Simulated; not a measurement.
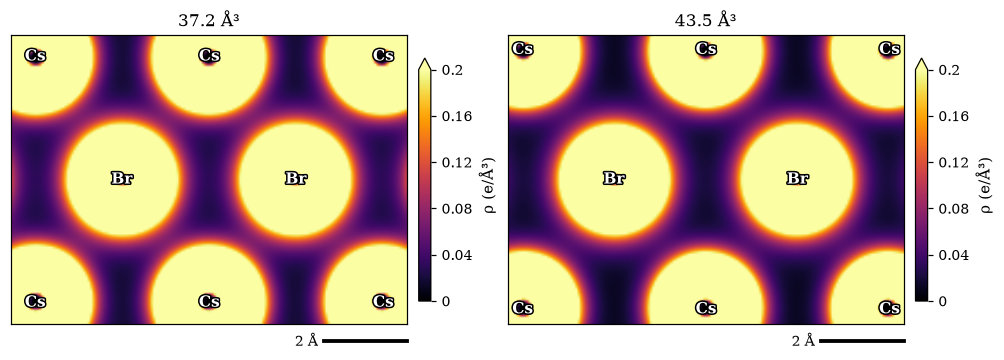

CsBr. The valence electron density of cells scaled evenly to different volumes (given per atom above each panel), on the (11̄0) plane of each (indices in the axes of the cell below), at one length scale and on one colour scale.

Computed with DFT PBE, scalar-relativistic, plane waves, PAW.

Core electrons are frozen (PAW), and the valence fields are smoothed inside the atomic spheres.

The largest cell:

```
Cs Br
1.0
     4.43277    0.00000    0.00000
     0.00000    4.43277    0.00000
     0.00000    0.00000    4.43277
Cs Br
1 1
Direct
  0.00000 0.00000 0.00000
  0.50000 0.50000 0.50000
```

| volume (Å³/atom) | Cs–Br contact in the plane (Å) | ρ at its midpoint (e/Å³) | pressure (GPa) | gap on the mesh (eV) | 
| --- | --- | --- | --- | --- |
| 37.21 | 3.643 | 0.071 | 2.2 | 4.75 | 
| 41.01 | 3.763 | ? | ? | ? | 
| 43.55 | 3.839 | 0.050 | −0.3 | 4.15 | 

### What values belong in the row with question marks?

Over the known rows ln ρ falls by 1.79 per Å of Cs–Br distance (the line through the two), which gives 0.057 e/Å³ at 3.763 Å; the calculation gives 0.057 e/Å³. For the pressure, a straight line in volume between the neighbouring rows gives 0.7 GPa; the calculation gives 0.4, lower because pressure rises ever faster on compression. For the gap on the mesh, a straight line in volume between the neighbouring rows gives 4.39 eV; the calculation gives 4.37.

Time and hardware: 3 timed runs behind this (PBE single point; inputs of 2 atoms) needed 1.8 to 2.1 s of wall time each, on one thread of Arm Neoverse V1. Launch command: `dft run input.yaml --threads 1 --pin off --max-ram 2560MiB --backend cpu --events-out ev --progress --plain --runs-dir out`. The hosts were shared with other jobs. The program was a development build.
